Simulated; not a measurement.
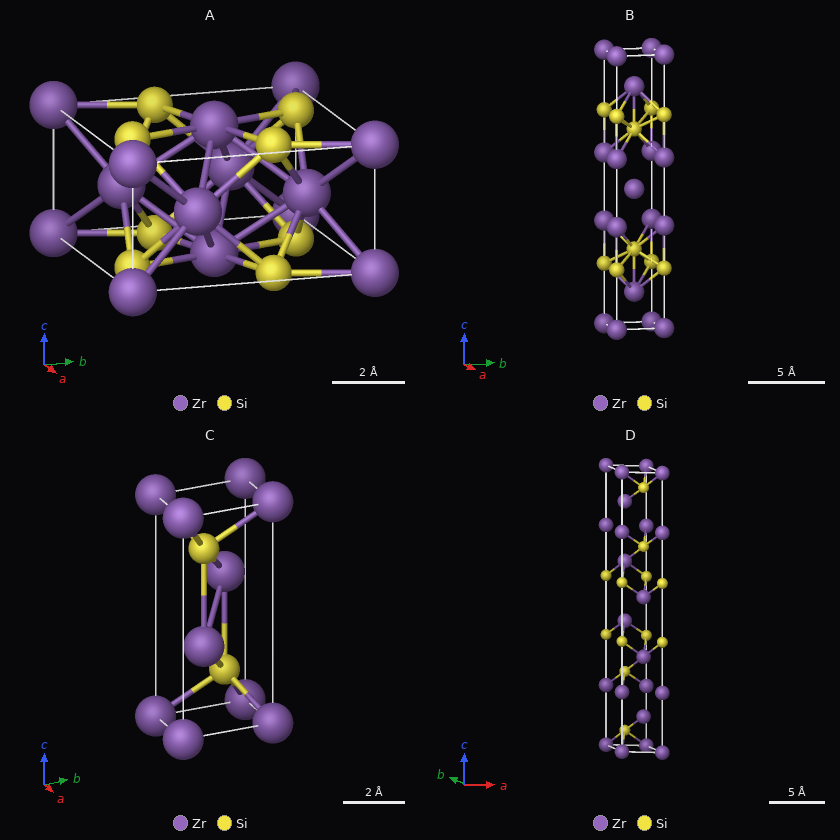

Four structures of Zr3Si2, each relaxed to rest (conventional cells in solid outline, small ones repeated, each panel with its own scale). Method: DFT PBE, scalar-relativistic, plane waves, PAW, without spin polarisation.

What are the structures shown?

A: 10 atoms a cell on a primitive tetragonal lattice, P4/mbm; B: 10 atoms a cell on a body-centred tetragonal lattice, I4/mmm; C: 5 atoms a cell on a primitive hexagonal lattice, P-3m1; D: 15 atoms a cell on a rhombohedral (trigonal R) lattice, R-3m.

Rank them by energy, lowest first.

A, then C (+384 meV/atom), D (+455 meV/atom) and B (+682 meV/atom), energies at zero smearing.

Collect the results in a table.

| panel | structure | E − E(lowest) (meV/atom) | volume (Å³/atom) | gap (eV) |
| --- | --- | --- | --- | --- |
| A | P4/mbm | 0 | 18.7 | metal |
| C | P-3m1 | 384 | 20.8 | metal |
| D | R-3m | 455 | 21.1 | metal |
| B | I4/mmm | 682 | 19.4 | metal |

Some of these may be structure types tried for this composition rather than known phases, and the most stable form need not be among them. Gaps are taken on the k-mesh, the band path or extra points of each run.

Wall times: PBE cell relaxation (3 runs, 5 to 10 atoms), 50 s to 2.2 min each on 1 to 2 threads; PBE single point (5 atoms), 5.5 min on one thread. They ran on various Arm Neoverse and Intel Xeon processors. This isn't a like-for-like benchmark. The hosts were shared, and the program was a development build.
